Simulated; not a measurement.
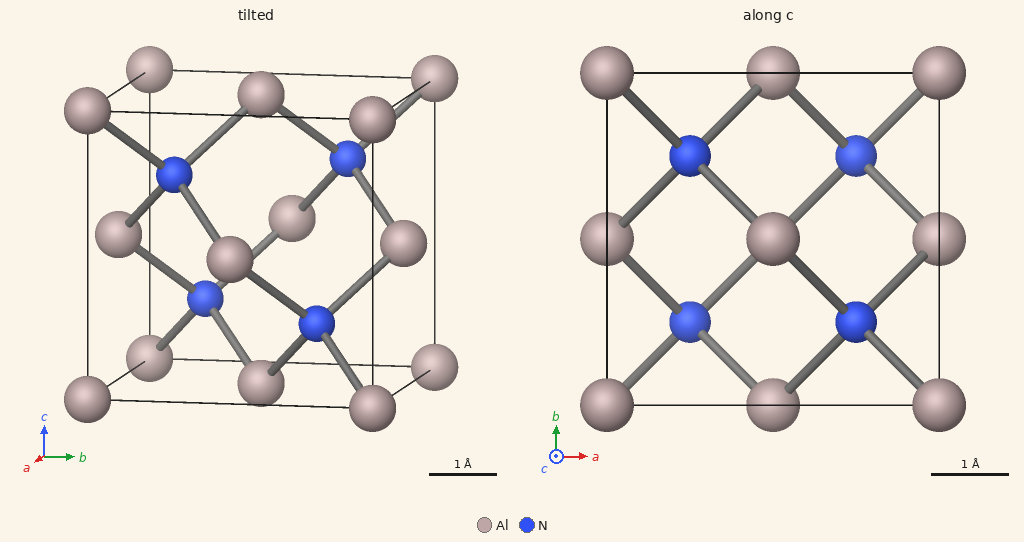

View slightly off an axis and along the c axis, drawn as a ball-and-stick model. The lines enclose the conventional unit cell; boundary atoms appear with their images.

AlN, zinc blende (sphalerite type), space group F-43m (No. 216), a = 4.370 Å, b = 4.370 Å, c = 4.370 Å, α = 90.00°, β = 90.00°, γ = 90.00°. The structure was taken from a structure listed in the Materials Project. Earlier steps of the study may have refined or changed the cell and positions. An electronic-structure calculation with the program was run on it.

This one geometry was computed with an electronic-structure code (DFT, plane waves, PAW) at six levels of theory: r2SCAN, PBE, LC-wPBE, LDA, Hartree-Fock and HSE06. It was relaxed beforehand with r2SCAN.

Which level gives the highest pressure at this volume, and what does that say about its equilibrium volume?

Answer. Highest: PBE (4.6 GPa), which points to the largest equilibrium volume. Lowest, with the smallest volume: LDA (-3.8 GPa). Levels within 0.5 GPa of each other can't be told apart.

How does the band gap change with the level of theory?

Answer. LDA: a gap of 3.24 eV, indirect; PBE: a gap of 3.33 eV, indirect; r2SCAN: a gap of 3.94 eV, indirect; HSE06: a gap of 4.55 eV, indirect; LC-wPBE: a gap of 9.70 eV, indirect; Hartree-Fock: a gap of 12.06 eV, indirect.

Collect the results in a table.

Answer.
| level | cutoff (eV) | k-mesh of the run's cell | gap (eV) | pressure (GPa) |
| --- | --- | --- | --- | --- |
| r2SCAN | 500 | 10×10×10 | 3.94 | 0.0 |
| PBE | 420 | 10×10×10 | 3.33 | 4.6 |
| LC-wPBE | 420 | 8×8×8 | 9.70 | -2.9 |
| LDA | 420 | 10×10×10 | 3.24 | -3.8 |
| Hartree-Fock | 420 | 8×8×8 | 12.06 | -1.5 |
| HSE06 | 420 | 8×8×8 | 4.55 | -0.6 |

Gaps are taken on the k-mesh, the band path or extra points of each run.

Timing: 6 timed runs behind this (inputs of 2 atoms) took 0.47 to 18 s of wall time each (median 5.8 s), on 2 threads of Intel Xeon 6975P-C (Granite Rapids). Among them: LDA single point, 0.47 s; PBE band structure, 0.51 s; r2SCAN single point, 0.84 s; LC-wPBE single point, 11 s; HSE06 single point, 17 s. Launch command: `dft run input.yaml --threads 2 --pin off --max-ram 2211MiB --backend cpu --events-out ev --progress --plain --runs-dir out`. This isn't a like-for-like benchmark. The hosts were shared with other jobs. The program was a development build.
